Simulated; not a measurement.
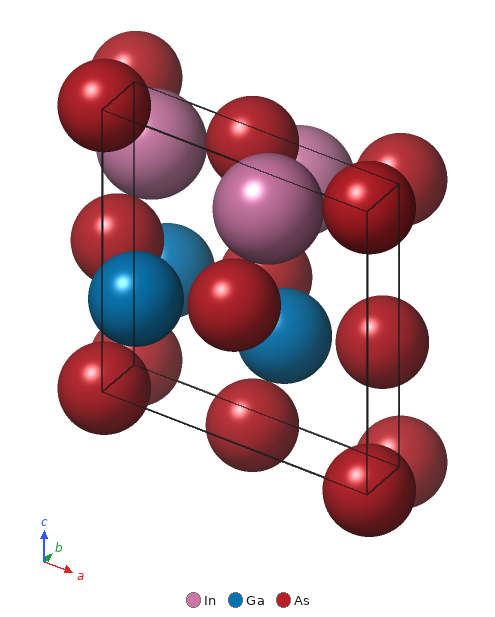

An orthographic space-filling view of the structure, slightly off an axis. Lines trace the edges of the conventional unit cell. Cell: a = 7.274 Å, b = 4.305 Å, c = 7.294 Å, α = 90.00°, β = 109.42°, γ = 90.00°.

Characterise what is shown.

The stoichiometry is InGaAs₂. The atoms follow space group Cm (No. 8); the Bravais lattice is base-centred monoclinic. The cell has 8 atoms, namely 2 In, 2 Ga, 4 As. Each In atom has four As in a tetrahedral arrangement at about 2.6 Å around it. Each Ga is bonded to four As in a tetrahedral arrangement at about 2.5 to 2.6 Å. As takes two kinds of site: 2a with three In and one Ga in a distorted tetrahedral arrangement (about 2.6 Å to In, 2.5 Å to Ga); 2a with three Ga and one In in a tetrahedral arrangement (about 2.6 Å to Ga, 2.7 Å to In).

Its origin is a structure listed in the Materials Project. Later steps of the study changed the cell or its atoms. It was set up as input for a calculation with the program.

Cost: the PBE cell relaxation behind this (12 atoms in its input) was stopped at its time limit after 4.4 min of wall time on one thread of AMD EPYC 9R45 (Zen 5), with a peak memory of 2.4 GiB. The host was shared, so the time is rough. The program was a development build.
